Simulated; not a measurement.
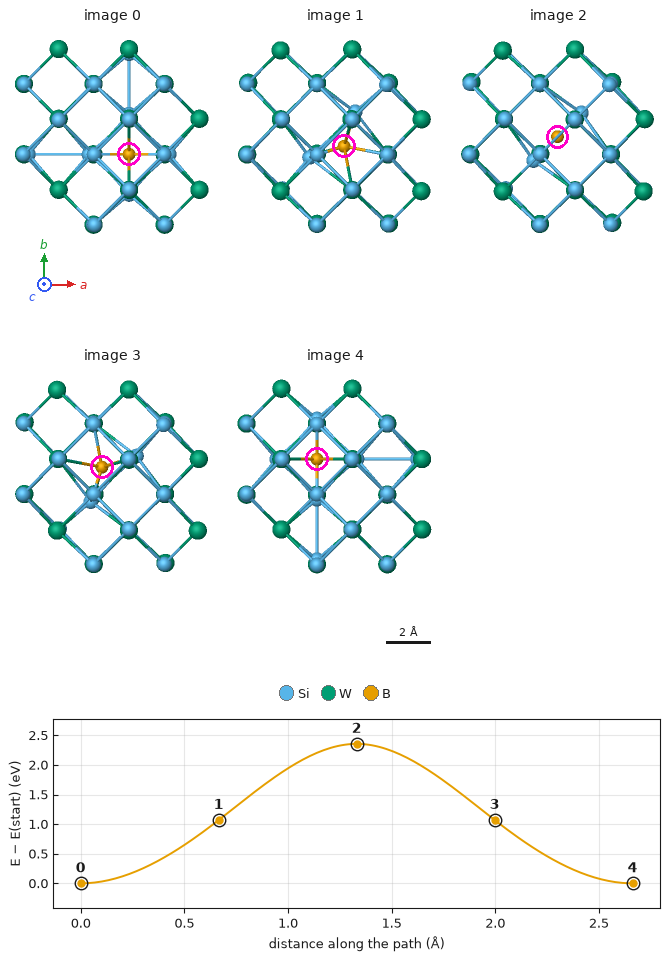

A search for the minimum-energy path of a defect cell of composition Si₁₆BW₈ (25 atoms in the cell) by the nudged elastic band. Images are numbered from 0 (start) to 4 (end). A ball-and-stick model of the atoms within 5.3 Å of the middle of the path, seen along the c axis. The moving atom is ringed, with any periodic copies. Bonds to atoms that aren't drawn are left out.

These are results of DFT PBE, scalar-relativistic, plane waves, PAW, not measurements. Settings: plane-wave cutoff 420 eV; k-point mesh 4 × 4 × 3; Gaussian smearing 0.1 eV; 3 movable images; climbing image.

**Describe the mechanism and the energy profile.**

The B atom travels furthest, 2.28 Å from end to end, along [−1 1 0], on a straight line. At the highest image its nearest neighbour (Si) is 1.78 Å away, against 1.97 Å at the start, and the surrounding atoms stand up to 0.30 Å off the mean of their end positions. Breaking: 2 B–Si (1.97 → 3.68 Å). Forming: 2 B–Si (3.68 → 1.97 Å). The barrier is about 2.36 eV in both directions, with image 2 at the top; the ends have the same energy. The band converged in 6 iterations, with a climbing image at the top.

Limits of the set-up: the periodic images lie only 6.5 Å apart, so the values are limited by the cell's size.

The PBE path search behind this (25 atoms in its input) took 6.4 min of wall time on 4 threads of Intel Xeon Platinum 8488C (Sapphire Rapids), with a peak memory of 3.2 GiB. Launch command: `dft run input.yaml --threads 4 --pin off --max-ram 10240MiB --backend cpu --events-out ev --progress --plain --runs-dir out`. The host was shared, and the program was a development build.
